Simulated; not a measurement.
# YCuO2: relaxation and properties, part 2 of 2

This session takes YCuO2 and sets out to find the equilibrium cell, see whether it has a gap, which orbitals make up the states near it and how charge is shared and get the carriers' masses.

DFT r2SCAN, scalar-relativistic, plane waves, PAW. The steps go on from the part before.

## (4) Static run: bands, density of states and charges

input.yaml reads:

```yaml
crystal:
  lattice:
    - [1.7662127421, 1.0197234021, 5.6670174242]
    - [-1.7662127421, 1.0197234021, 5.6670174242]
    - [0.0, -2.0394468042, 5.6670174242]
  atoms:
    - { symbol: "Y", position: [0.5, 0.5, 0.5] }
    - { symbol: Cu, position: [0.0, 0.0, 0.0] }
    - { symbol: O, position: [0.1063709557, 0.1063709557, 0.1063709557] }
    - { symbol: O, position: [0.8936290443, 0.8936290443, 0.8936290443] }
basis:
  ecutwfc: 500
kpoints:
  mp_grid: { grid: [9, 9, 9] }
  band_path:
    path:
      - [[0.0, 0.0, 0.0], [0.5, 0.5, 0.5], [0.81174772, 0.18825228, 0.5]]
      - [[0.5, -0.18825228, 0.18825228], [0.5, 0.0, 0.0], [0.0, 0.0, 0.0], [0.34412614, -0.34412614, 0.0]]
      - [[0.65587386, 0.0, 0.34412614], [0.5, 0.0, 0.5], [0.0, 0.0, 0.0]]
    npoints: 14
hamiltonian:
  xc: r2scan
scf:
  occupations: { method: gaussian, width: 0.02 }
output:
  forces: true
  stress: true
  eigenvalues: true
  populations: true
  dos: { projected: true, de: 0.02, nscf_kmesh: { grid: [14, 14, 14] } }
  bader: true
```

Standard output:

```text
Warning: RAYON_NUM_THREADS=1 ignored (pool sized by the plan → 1); use --threads N
basis.fft_grid_basis auto: the FFT boxes are laid along the combinations [[1, 0, -1], [0, 1, -1], [0, 0, 1]] of the cell's own vectors, 3.532, 3.532 and 6.023 Å long. The dense box has 27×27×45 points. Along the cell's own vectors, as sized, it would have 45×45×45, 2.78 times as many. Of the 12 symmetry operations that the crystal satisfies within crystal.symmetry.tolerance (time reversal apart; of a slab, those that keep its plane) the dense box along the cell's own vectors carries 12, and the one as laid loses 8 of those. basis.fft_grid_basis: typed keeps the cell's own vectors: state it where this run's energies or levels are differenced outside the engine with another run's, or held beside a run that keeps those vectors.
Engine: dft, aarch64-unknown-linux-gnu
Pseudopotentials: kind: paw
Pseudopotential: Y, paw, valence charge 11, recommended cutoff 500 eV (meta_gga), Y.paw
Pseudopotential: Cu, paw, valence charge 19, recommended cutoff 500 eV (meta_gga), Cu.paw
Pseudopotential: O, paw, valence charge 6, recommended cutoff 500 eV (meta_gga), O.paw
Functional definition: r2SCAN
  parameter k0 = 0.174
  parameter k1 = 0.065
  parameter a1 = 4.9479
  exchange = r2scan_x(k0 = k0, k1 = k1, a1 = a1)
  correlation = r2scan_c
Crystal: 4 atoms, lattice volume = 61.239 Å³
Basis set: ecut = 500 eV, 1533 PW (Γ), FFT grids on a1−a3, a2−a3, a3, exchange–correlation on 108×108×180 points (64 copies of the dense FFT grid, shifted against one another)
Bands: 26, of which v1, the nominal top of the filled ones, is band 21 counted from 1 (20 counted from 0)
Symmetry: 12 space group operations
Space group: R-3m (ITA 166), of the structure as read, at distance tolerance 3.9e-5 Å
k-points: 85 of 729
Non-local potential: Y, projectors of the file, l = 0: 3, l = 1: 2, l = 2: 2, l = 3: 1
Non-local potential: Cu, projectors of the file, l = 0: 3, l = 1: 2, l = 2: 3, l = 3: 1
Non-local potential: O, projectors of the file, l = 0: 2, l = 1: 2, l = 2: 1
PAW form: soft (Blöchl's): semilocal exchange-correlation on the pseudo side does not see the compensation charge
PAW frozen core: Y, regenerated for the run's functional (the file was generated under x = pbe(κ = 0.804, μ = 0.2195149727645171), c = pbe(β = 0.06672455060314922))
PAW frozen core: Cu, regenerated for the run's functional (the file was generated under x = pbe(κ = 0.804, μ = 0.2195149727645171), c = pbe(β = 0.06672455060314922))
PAW frozen core: O, regenerated for the run's functional (the file was generated under x = pbe(κ = 0.804, μ = 0.2195149727645171), c = pbe(β = 0.06672455060314922))
PAW one-centre angular grid: Y, 590 points (default); XC on 160 Gauss nodes
PAW one-centre angular grid: Cu, 590 points (default); XC on 160 Gauss nodes
PAW one-centre angular grid: O, 302 points (default); XC on 160 Gauss nodes
Initial density: superposition of atomic densities (neutral atoms: chi_scale 0, normalization atom), corrected by the library's trained network
Initial wavefunctions: pseudopotential atomic-orbital guess
Functional: x = r2scan, c = r2scan; τ floored in thin density (d = 2e-4 eV/Å³)
SCF iter   1: F=—  HF=-11633.270907 eV  |F-HF|=—  |Δ(HF+E_count)|=         —  Δρ=2.18e-2  dr2=2.05e-1  dr2_τ=1.38e-1  ethr=1.77e-3  ⟨swp⟩=6.0  Hψ=8844  notcnv=0
preconditioner: auto → Resta (q_TF=auto, 2.562 Å⁻¹)  ε∞=4.8  [insulator: Δε(μ)=3.162 eV  Ē_g=13.842 eV  σ=0.020 eV  W_gap=1.00  n_scr=22 (ndim 8)  ℏωp=26.8 eV  f_vac=0.037  D(μ)=0.00/eV (n_scr^D=0)  ε∞_Penn≈4.8]
SCF iter   2: F=—  HF=-11633.346008 eV  |F-HF|=—  |Δ(HF+E_count)|=   7.51e-2  Δρ=1.70e-2  dr2=9.70e-2  dr2_τ=1.87e-3  ethr=4.88e-4  ⟨swp⟩=2.8  Hψ=4959  notcnv=0  defer=85
SCF iter   3: F=—  HF=-11633.318731 eV  |F-HF|=—  |Δ(HF+E_count)|=   2.73e-2  Δρ=5.27e-3  dr2=1.33e-2  dr2_τ=4.78e-4  ethr=2.31e-4  ⟨swp⟩=2.0  Hψ=3998  notcnv=0  defer=85
SCF iter   4: F=—  HF=-11633.316350 eV  |F-HF|=—  |Δ(HF+E_count)|=   2.38e-3  Δρ=1.32e-3  dr2=6.93e-4  dr2_τ=7.00e-5  ethr=3.18e-5  ⟨swp⟩=2.0  Hψ=3230  notcnv=0  defer=85
SCF iter   5: F=—  HF=-11633.316372 eV  |F-HF|=—  |Δ(HF+E_count)|=   2.19e-5  Δρ=6.37e-4  dr2=1.32e-4  dr2_τ=5.36e-6  ethr=1.65e-6  ⟨swp⟩=2.0  Hψ=3294  notcnv=0  defer=85
SCF iter   6: F=—  HF=-11633.316392 eV  |F-HF|=—  |Δ(HF+E_count)|=   2.00e-5  Δρ=1.11e-4  dr2=5.60e-6  dr2_τ=8.69e-7  ethr=3.13e-7  ⟨swp⟩=2.0  Hψ=3058  notcnv=0  defer=85
SCF iter   7: F=—  HF=-11633.316384 eV  |F-HF|=—  |Δ(HF+E_count)|=   7.77e-6  Δρ=4.63e-5  dr2=8.48e-7  dr2_τ=2.27e-8  ethr=1.33e-8  ⟨swp⟩=2.1  Hψ=2991  notcnv=0  defer=85
SCF iter   8: F=-11633.316385 eV  HF=-11633.316385 eV  |F-HF|=5.03e-8  |Δ(HF+E_count)|=   2.61e-7  Δρ=1.15e-5  dr2=7.99e-8  dr2_τ=3.78e-9  ethr=2.38e-10  ⟨swp⟩=7.6  Hψ=9925  notcnv=0
SCF 1 converged in 8 iterations: F = -11633.316385 eV  dr2 = 7.99e-8
NSCF: frozen V_eff on 101 k-points
NSCF: frozen V_eff on 288 k-points
SCF converged after 8 iterations
Free energy (F): -11633.316385 eV
Harris-Foulkes:  -11633.316385 eV  (|F-HF|=5.03e-8)
Internal energy: -11633.316385 eV  (E = F + TS)
E sigma→0 (E₀):  -11633.316385 eV
Fermi energy:    9.908397 eV
--- Per-component energies (eV) ---
  E_band       = -645.985353
  E_kinetic    = 958.643198
  E_local      = -6829.661954  (includes V_loc(G=0)·N_el)
  E_nonlocal   = 544.155797
  E_hartree    = 2912.675164
  E_xc         = -399.263110
  E_vxc        = -558.870234  (∫ρ·V_xc dr)
  E_paw        = -4843.008987  (= ΣΔE_a)
  E_vpaw       = -620.273051  (= ΣTr[D̂ρ^β])
  E_aug_tail   = 0.002103  (compensation charges beyond the density's cutoff)
  E_vtau       = 34.671030  (kinetic-family band-sum trace: ∫τ·v_τ [+ j·A + Jᵃ·Aᵃ] dr)
  E_ewald      = -3976.339653
  E_core_change = -0.518943  (= ΣΔE_core)
  E_smearing   = -0.000000  (= −TS)
  E_closure    = 0.000000  (closes the sum)
  Σ components = -11633.316385   (vs F -11633.316385, Δ=0.00e0)
--- Forces (eV/Å), atoms counted from 1 ---
  atom   1  Y     -0.00000000     0.00000000    -0.00000000
  atom   2  Cu    -0.00000000     0.00000000    -0.00000000
  atom   3  O     -0.00000000     0.00000000     0.00416088
  atom   4  O      0.00000000    -0.00000000    -0.00416088
  max |Σ_I F_I| component: 2.31e-18 eV/Å
--- Stress (GPa, compression-positive) ---
        0.007329       0.000000       0.000000
        0.000000       0.007329       0.000000
        0.000000       0.000000       0.015559
  P = ⅓ Tr σ = 0.0101 GPa (0.101 kbar)
--- Band table (eV; the first three rows and the last of 85) ---
  k-point 0: bands = ["-106.4034", "-62.4292", "-62.1573", "-62.1573", "-34.0821", "-14.0674", "-13.1756", "-13.1756", "-10.7547", "-9.2884", "2.2983", "3.8679", "3.8679", "5.2938", "6.1177", "6.1382", "6.1382", "7.2725", "7.2725", "7.6506", "7.6506", "11.4510", "13.6675", "13.6675", "14.6812", "15.6809"]
  k-point 1: bands = ["-106.4034", "-62.4292", "-62.1574", "-62.1573", "-34.0733", "-14.0177", "-13.4159", "-13.1952", "-10.5053", "-9.3921", "2.4200", "3.8433", "3.9554", "5.3610", "5.6470", "6.0196", "6.4934", "7.2637", "7.3074", "7.6938", "7.7010", "11.6383", "13.4759", "13.8520", "14.5836", "15.7697"]
  k-point 2: bands = ["-106.4034", "-62.4292", "-62.1577", "-62.1574", "-34.0507", "-13.9740", "-13.7952", "-13.2444", "-10.0644", "-9.6058", "2.7388", "3.8486", "4.1822", "4.9284", "5.5423", "5.7384", "6.8469", "7.2964", "7.3904", "7.8309", "7.8310", "11.9853", "13.2188", "14.3084", "14.3167", "15.8182"]
  k-point 84: bands = ["-106.4034", "-62.4292", "-62.1574", "-62.1573", "-34.0732", "-14.0425", "-13.4081", "-13.1954", "-10.3144", "-9.5954", "3.3396", "3.7283", "4.2538", "4.5302", "5.1805", "5.2935", "6.4104", "7.2652", "7.3105", "8.2065", "8.2612", "12.5679", "13.2227", "13.5678", "13.8018", "15.4340"]
--- Löwdin populations: 4 sites ---
  site symbol       q [e]
     0      Y      9.8514
     1     Cu     18.3711
     2      O      6.8161
     3      O      6.8161
  spilling = 0.003459 (of n_electrons = 42.000000)
--- Bader charges: 4 sites ---
  site symbol  charge [e]  shift [e]
     0      Y      2.2327     0.0001
     1     Cu      0.5429     0.0059
     2      O     -1.3878     0.0029
     3      O     -1.3878     0.0029
  estimated error of the sums over rays = 1.7e-4 e
```

Run time: 79 s. Hardware: 1 thread of an Arm CPU, shared host; peak memory 0.66 GiB.

By site:

| atom | Löwdin electrons | Bader charge (e) | Bader volume (Å³) |
| --- | --- | --- | --- |
| Y1 | 9.85 | +2.23 | 12.7 |
| Cu2 | 18.37 | +0.54 | 19.3 |
| O3 | 6.82 | -1.39 | 14.6 |
| O4 | 6.82 | -1.39 | 14.6 |

bands.tsv at the labelled points (eV, zero at the valence-band top; the bands nearest the gap):

| point | band 18 | band 19 | band 20 | band 21 | band 22 | band 23 | band 24 | band 25 |
| --- | --- | --- | --- | --- | --- | --- | --- | --- |
| Γ | -1.13 | -1.13 | -0.75 | -0.75 | 3.05 | 5.26 | 5.26 | 6.28 |
| T | -1.12 | -1.12 | -0.11 | -0.11 | 4.41 | 4.59 | 5.21 | 5.21 |
| H2 | -1.02 | -0.55 | -0.33 | -0.02 | 3.99 | 4.78 | 5.49 | 5.78 |
| H0 | -1.02 | -0.55 | -0.33 | -0.02 | 3.99 | 4.78 | 5.49 | 5.78 |
| L | -0.85 | -0.28 | -0.28 | -0.03 | 2.92 | 4.65 | 6.03 | 6.84 |
| Γ | -1.13 | -1.13 | -0.75 | -0.75 | 3.05 | 5.26 | 5.26 | 6.28 |
| S0 | -1.04 | -0.55 | -0.31 | -0.01 | 3.91 | 4.85 | 5.44 | 5.98 |
| S2 | -1.04 | -0.55 | -0.31 | -0.01 | 3.91 | 4.85 | 5.44 | 5.98 |
| F | -0.85 | -0.69 | -0.53 | -0.10 | 3.79 | 4.60 | 5.40 | 6.24 |
| Γ | -1.13 | -1.13 | -0.75 | -0.75 | 3.05 | 5.26 | 5.26 | 6.28 |

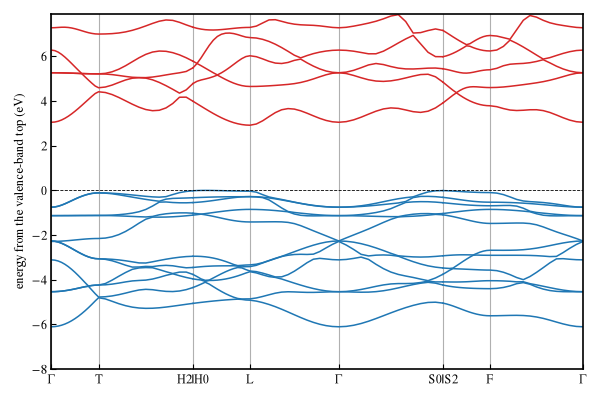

Bands along the path; filled bands blue, empty bands red. Deeper bands lie below the window drawn.

Counts of states by energy window (eV from the valence-band top), total and by projection:

```
from  to  total  Y 4d  Cu 4s  Cu 3d  O 2p
  -5  -4   3.17  0.40   0.03   0.35  2.26
  -4  -3   4.88  0.35   0.02   0.61  3.71
  -3  -2   2.19  0.07   0.02   0.24  1.78
  -2  -1   2.94  0.05   0.19   2.60  0.09
  -1   0   6.85  0.15   0.22   5.41  0.99
   0   1   0.17  0.00   0.03   0.12  0.02
   1   2   0.00  0.00   0.00   0.00  0.00
   2   3   0.00  0.00   0.00   0.00  0.00
   3   4   1.89  0.46   0.26   0.20  0.24
   4   5   1.57  1.07   0.04   0.04  0.20
   5   6   2.81  2.01   0.24   0.03  0.22
```

The solved bands begin to run out at 6.5 eV, so nothing above is shown.

A further 22 or so states lie below the table's range.

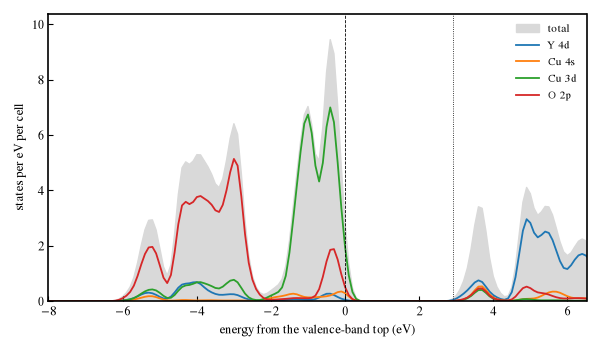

Total and projected density of states, smoothed over about 0.40 eV. The dotted line marks the lowest empty level found on the path.

## (5) Band edges anywhere in the zone

input.yaml reads:

```yaml
crystal:
  lattice:
    - [1.7662127421, 1.0197234021, 5.6670174242]
    - [-1.7662127421, 1.0197234021, 5.6670174242]
    - [0.0, -2.0394468042, 5.6670174242]
  atoms:
    - { symbol: "Y", position: [0.5, 0.5, 0.5] }
    - { symbol: Cu, position: [0.0, 0.0, 0.0] }
    - { symbol: O, position: [0.1063709557, 0.1063709557, 0.1063709557] }
    - { symbol: O, position: [0.8936290443, 0.8936290443, 0.8936290443] }
basis:
  ecutwfc: 500
kpoints:
  mp_grid: { grid: [9, 9, 9] }
  band_path: { path: [VBM, CBM], npoints: 2 }
hamiltonian:
  xc: r2scan
scf:
  occupations: { method: gaussian, width: 0.02 }
output:
  forces: false
  stress: false
  eigenvalues: true
checkpoint:
  read: start.run
  write: ck
  compress: false
  write_wavefunctions: false
  write_every: 100000
```

Standard output, shortened:

```text
[...]
SCF converged after 2 iterations
Free energy (F): -11633.316385 eV
[...]
E sigma→0 (E₀):  -11633.316385 eV
Fermi energy:    9.908462 eV
[...]
--- Band table (eV; the first three rows and the last of 85) ---
  k-point 0: bands = ["-106.4032", "-62.4290", "-62.1571", "-62.1571", "-34.0821", "-14.0674", "-13.1756", "-13.1756", "-10.7549", "-9.2886", "2.2982", "3.8677", "3.8677", "5.2937", "6.1178", "6.1380", "6.1380", "7.2727", "7.2727", "7.6508", "7.6508", "11.4510", "13.6675", "13.6675", [...]
[...]
```

Wall time 24 s (1 thread of an Arm CPU, shared host); peak memory 0.5 GiB.

start.run is the saved state of the run that this one goes on from.

## (6) Eigenvalues a small step from each edge

input.yaml, as its differences from that of step 5:

```diff
@@ -14,3 +14,2 @@
   mp_grid: { grid: [9, 9, 9] }
-  band_path: { path: [VBM, CBM], npoints: 2 }
 hamiltonian:
@@ -23,2 +22,35 @@
   eigenvalues: true
+  eigenstates:
+    kpoints:
+      - [0.145833, -0.5, -0.145833]
+      - [0.15145503, -0.50562203, -0.145833]
+      - [0.14021097, -0.49437797, -0.145833]
+      - [0.14907888, -0.49675412, -0.152324761]
+      - [0.14258712, -0.50324588, -0.139341239]
+      - [0.163871677, -0.481961323, -0.127794323]
+      - [0.127794323, -0.518038677, -0.163871677]
+      - [0.152103559, -0.501680191, -0.150423368]
+      - [0.139562441, -0.498319809, -0.141242632]
+      - [0.162563646, -0.491220105, -0.133077729]
+      - [0.129102354, -0.508779895, -0.158588271]
+      - [0.160883455, -0.484949545, -0.137668097]
+      - [0.130782545, -0.515050455, -0.153997903]
+      - [0.161367525, -0.490957236, -0.139166385]
+      - [0.130298475, -0.509042764, -0.152499615]
+      - [0.0, 0.0, 0.5]
+      - [0.00562203, -0.00562203, 0.5]
+      - [-0.00562203, 0.00562203, 0.5]
+      - [0.00324588, 0.00324588, 0.493508239]
+      - [-0.00324588, -0.00324588, 0.506491761]
+      - [0.018038677, 0.018038677, 0.518038677]
+      - [-0.018038677, -0.018038677, 0.481961323]
+      - [0.006270559, -0.001680191, 0.495409632]
+      - [-0.006270559, 0.001680191, 0.504590368]
+      - [0.016730646, 0.008779895, 0.512755271]
+      - [-0.016730646, -0.008779895, 0.487244729]
+      - [0.015050455, 0.015050455, 0.508164903]
+      - [-0.015050455, -0.015050455, 0.491835097]
+      - [0.015534525, 0.009042764, 0.506666615]
+      - [-0.015534525, -0.009042764, 0.493333385]
+    e_range: [-4.417722, 4.417722]
 checkpoint:
```

Standard output, shortened:

```text
Warning: RAYON_NUM_THREADS=1 ignored (pool sized by the plan → 1); use --threads N
[...]
[... 5 set-up lines as earlier in the session ...]
[...]
Crystal: 4 atoms, lattice volume = 61.239 Å³
Basis set: ecut = 500 eV, 1533 PW (Γ), FFT grids on a1−a3, a2−a3, a3, exchange–correlation on 108×108×180 points (64 copies of the dense FFT grid, shifted against one another)
Bands: 26, of which v1, the nominal top of the filled ones, is band 21 counted from 1 (20 counted from 0)
[... 2 set-up lines as earlier in the session ...]
k-points: 85 of 729
[...]
Stability of the state it starts from, as read at its close in the unpolarized treatment: not read negative (Ritz values of 1 − χ₀K, real part plus size of imaginary part, from 0.74 to 1.4, by its mixing steps under the symmetry group of the SCF that read it)
[...]
SCF iter   1: F=—  HF=-11633.316385 eV  |F-HF|=—  |Δ(HF+E_count)|=         —  Δρ=1.18e-5  dr2=8.53e-8  dr2_τ=4.30e-9  ethr=8.58e-8  ⟨swp⟩=3.0  Hψ=14827  notcnv=0
[...]
SCF iter   2: F=-11633.316385 eV  HF=-11633.316385 eV  |F-HF|=7.59e-9  |Δ(HF+E_count)|=   5.07e-8  Δρ=6.70e-6  dr2=1.54e-8  dr2_τ=3.31e-9  ethr=2.03e-10  ⟨swp⟩=4.7  Hψ=6363  notcnv=0
[...]
NSCF: frozen V_eff on 30 k-points
SCF converged after 2 iterations
Free energy (F): -11633.316385 eV
[...]
E sigma→0 (E₀):  -11633.316385 eV
Fermi energy:    9.908462 eV
[...]
--- Band table (eV; the first three rows and the last of 85) ---
  k-point 0: bands = ["-106.4032", "-62.4290", "-62.1571", "-62.1571", "-34.0821", "-14.0674", "-13.1756", "-13.1756", "-10.7549", "-9.2886", "2.2982", "3.8677", "3.8677", "5.2937", "6.1178", "6.1380", "6.1380", "7.2727", "7.2727", "7.6508", "7.6508", "11.4510", "13.6675", "13.6675", [...]
[...]
```

It took 15 s on 1 thread of an Arm CPU, shared host; peak memory 0.5 GiB.

The search puts the valence top at k = (0.146, -0.500, -0.146) and the conduction bottom at (0.000, 0.000, 0.500), 2.92 eV apart.

Effective masses from the curvature, by central differences over 0.02 1/Å, in electron masses along Cartesian directions (n/a: flat, of the wrong sign, or not an extremum):

| carrier | band | x | y | z | [110] | [101] | [011] | [111] |
| --- | --- | --- | --- | --- | --- | --- | --- | --- |
| hole | 21 | 1.91 | 3.77 | 4.29 | 5.83 | 4.44 | 2.96 | 6.71 |
| electron | 22 | 1.19 | 0.41 | 0.79 | 0.61 | 0.95 | 0.84 | 0.93 |

## (7) What came out

This closing draws on all 2 parts. Changes of volume or cell count from the first structure of part 1.

| quantity | value |
| --- | --- |
| relaxed cell (conventional) | a = 3.532 Å, b = 3.532 Å, c = 17.001 Å, α = 90.00°, β = 90.00°, γ = 120.00° |
| space group (0.01 Å) | R-3m (No. 166) |
| volume | 15.31 Å³/atom |
| gap | 2.92 eV, indirect on the path |
| Bader charges | Y +2.23, Cu +0.54, O -1.39 e |
| gap over the zone | 2.92 eV, indirect |
| valence top, conduction bottom (fractional k) | (0.146, -0.500, -0.146), (0.000, 0.000, 0.500) |
| hole masses | 1.91 to 6.71 m0 along the directions sampled |
| electron masses | 0.41 to 1.19 m0 along the directions sampled |

The volume hardly moved (-0.0 %). It has a gap of 2.92 eV, with the valence top between H0 and L and the conduction bottom at L on the path. Of the projected weight, the top eV of the valence band is Cu 3d (80 %), and the lowest eV of the conduction band Y 4d (33 %) and Cu 4s (19 %). Bader charges of up to 2.2 e point to polar bonding. Electron masses come out at 0.41 to 1.19 and hole masses at 1.91 to 6.71 m0. These cover the sampled directions only. The path finds a smaller gap than the mesh does.
